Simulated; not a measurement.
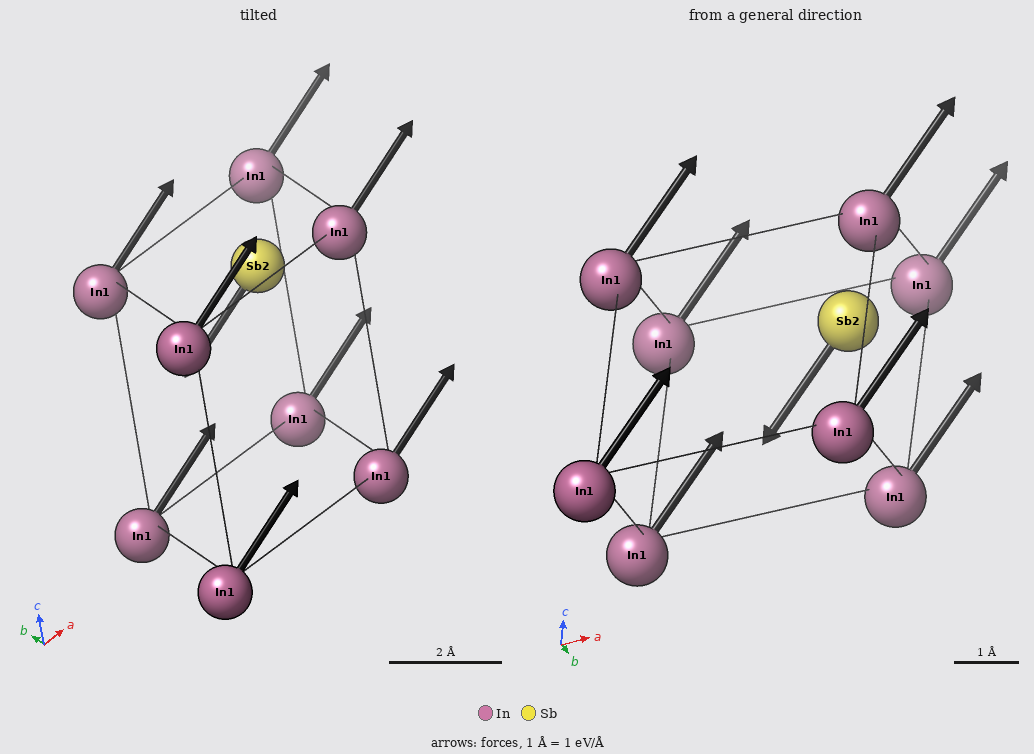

An orthographic spheres-only view of the structure, slightly off an axis and from a general direction. Thin lines show the simulation cell, with boundary atoms drawn in all their periodic places. The arrows are the computed forces on the atoms.

System: InSb. Computational set-up: DFT PBEsol, scalar-relativistic, plane waves, PAW, a kinetic-energy cutoff of 420 eV, k-mesh 12×12×12, Gaussian smearing of 0.15 eV, no spin polarisation.

Is this an equilibrium geometry?

Answer. No. The atoms still feel forces of up to about 1.9 eV/Å, far above a usual threshold of 0.01 to 0.03 eV/Å.

Where does the largest force act?

Answer. In1 and Sb2, about 1.9 eV/Å.

It goes back to a structure as deposited in the Crystallography Open Database. The cell was then strained or its atoms displaced on purpose. It was the input of a calculation with the program.

Timing: the PBEsol single point behind this (2 atoms in its input) took 48 s on one thread of Intel Xeon at 2.7 GHz, with a peak memory of 0.63 GiB. The host was shared with other jobs. The program was a development build.
